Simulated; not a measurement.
## Electronic structure of Ta$_{2}$N in real space

```yaml
crystal:
  lattice:
    - [-1.35252, -2.55811, 0.00000]
    - [3.07826, -0.21548, 0.00000]
    - [0.00000, 0.00000, 4.65510]
  atoms:
    - { symbol: Ta, position: [0.66667, 0.33333, 0.74637] }
    - { symbol: Ta, position: [0.33333, 0.66667, 0.25363] }
    - { symbol: N, position: [0.00000, 0.00000, 0.00000] }
```

Space group P-1; a point of a scan over the structure, not its minimum; a structure from a database of computed crystals, not necessarily the ambient phase; changed on purpose from its base cell (engineering shear strain xy -0.1400, normal strain along z -0.0350); not relaxed (largest force 0.5 eV/Å); computed pressure about 17 GPa in this cell; computed without spin polarisation; PAW files of the earlier set (soft_1).

These are results of DFT PBEsol, scalar-relativistic, plane waves, PAW, not measurements.

In a PAW calculation such maps are meaningful between the atoms, not at the nuclei.

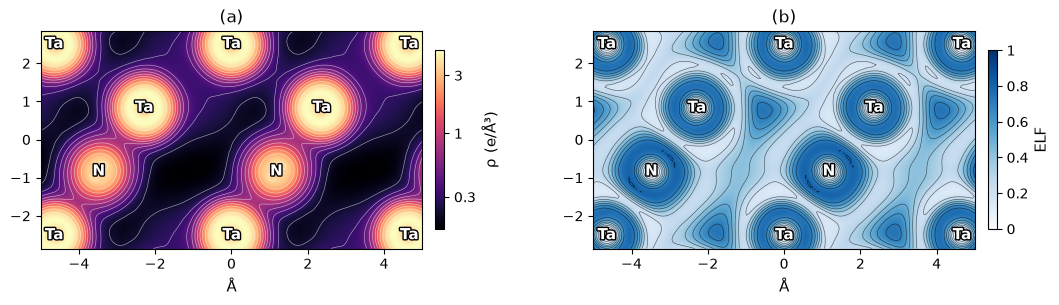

Figure 1. (a) valence electron density; (b) ELF on the (110) plane of the conventional cell.

What do the fields say about this system?

Answer. The plane passes through Ta and N nuclei. Ta–N (2.05 Å): ρ at the midpoint is about 0.81 e/Å³; the ELF peaks at about 0.80 in the valence shell of N, 0.6 Å from its nucleus, and drops to about 0.25 between the two atoms (no localised pair shows between them). Ta–Ta (2.84 Å): the density is about 0.33 e/Å³ at the midpoint; the ELF is about 0.30 at the midpoint. Ta–Ta (2.89 Å): ρ at the midpoint is about 0.3 e/Å³; the ELF is about 0.25 at the midpoint; no localised pair shows between them. Between the atoms the lowest density in this plane is 0.16 e/Å³. The ELF has a maximum of about 0.75 in the space between the atoms, 1.8 Å from four Ta atoms, on no atom or two-centre bond. The features right at Ta lie inside the PAW spheres, where the map follows smoothed inner orbitals and isn't to be read closely.

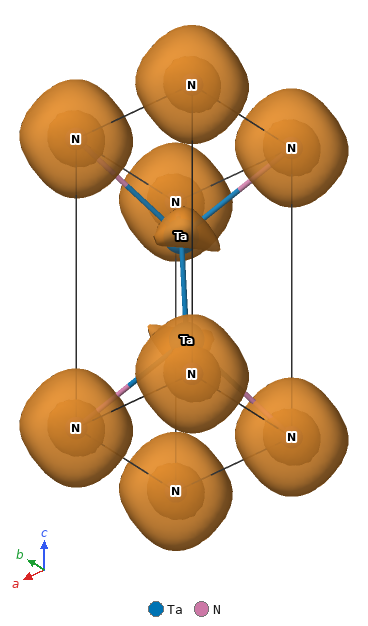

Figure 2. Isosurface of the electron localisation function at 0.65 (orange), seen at an oblique angle. Core shells and regions of very low density are left out. Sticks mark near contacts.

Where are the electrons localised?

Answer. The surface consists of one region wrapped around N (its valence shell) and two pockets between the atoms, centred on no nucleus (multi-centre or interstitial), counted in one cell of 3 atoms. Any copies at cell faces, edges or corners count once.

Does the calculation give a band gap?

Answer. It has no gap at the Fermi level in this calculation; for some compounds with open d or f shells that is a failure of the functional, or of the magnetic order tried, and not a property.

Timing: the PBEsol single point behind this (3 atoms in its input) took 17 s (wall time) on 2 threads of Intel Xeon 6975P-C (Granite Rapids), with a peak memory of 0.94 GiB. Command: `dft run input.yaml --threads 2 --pin off --max-ram 4096MiB --backend cpu --events-out ev --progress --plain --runs-dir out`. The host was shared with other jobs. The program was a development build.
